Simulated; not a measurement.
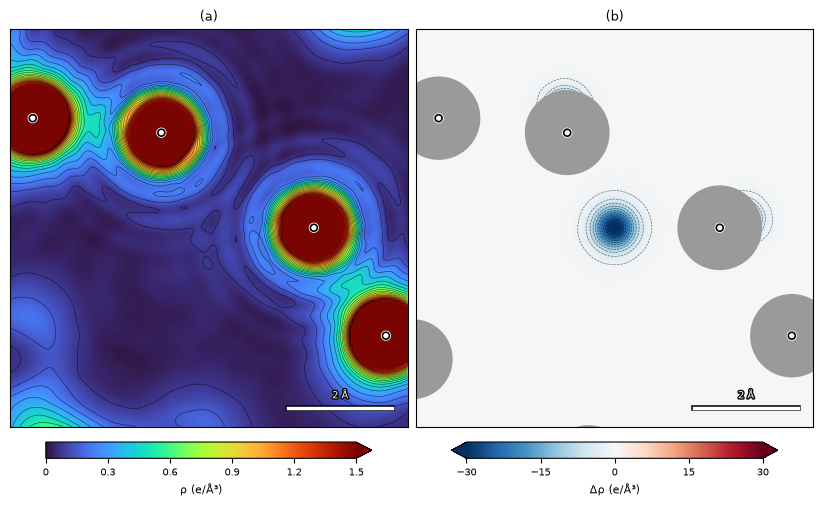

A point defect in AlGaAs2, in a 64-site supercell (relaxed): (a) valence pseudo-density and (b) its difference from the perfect crystal, on a plane through the defect site (centre) and two of its neighbours; periodic copies of the defect may show near the edges. Circles mark nuclei; grey discs cover the cores in (b).

Host space group R3m; k mesh 2×1×1, Gaussian smearing of 0.05 eV; spin-polarised. The host cell comes from a database of computed structures, not from a measurement. Periodic copies of the defect are only 8.0 Å apart, so its states may overlap. The defect started at one place with small seeded moments; other sites and spin states weren't tried.

The calculation used DFT PBE, scalar-relativistic, plane waves, PAW.

Which defect is it: interstitial Li, an arsenic vacancy or an aluminium vacancy?

An arsenic vacancy: the site holds no atom, and the density that its bonds or shells gave is missing. Counted by group (filled d shells left out), the cell holds 5 valence electrons fewer than the perfect one, and no moment. The electron count is odd, yet no moment remains: both spins share partly filled bands (by smearing, or filled at some k-points only), which isn't shown to be the ground state.

Cost: 3 timed runs behind this (inputs of 63 to 64 atoms) took 8.7 s to 1.8 min of wall time each, on 8 threads of Intel Xeon 6975P-C (Granite Rapids). Launch command: `dft run input.yaml --threads 8 --pin off --max-ram 16384MiB --backend cpu --events-out ev --progress --plain --runs-dir out`. The machines were shared with other jobs. The program was a development build.
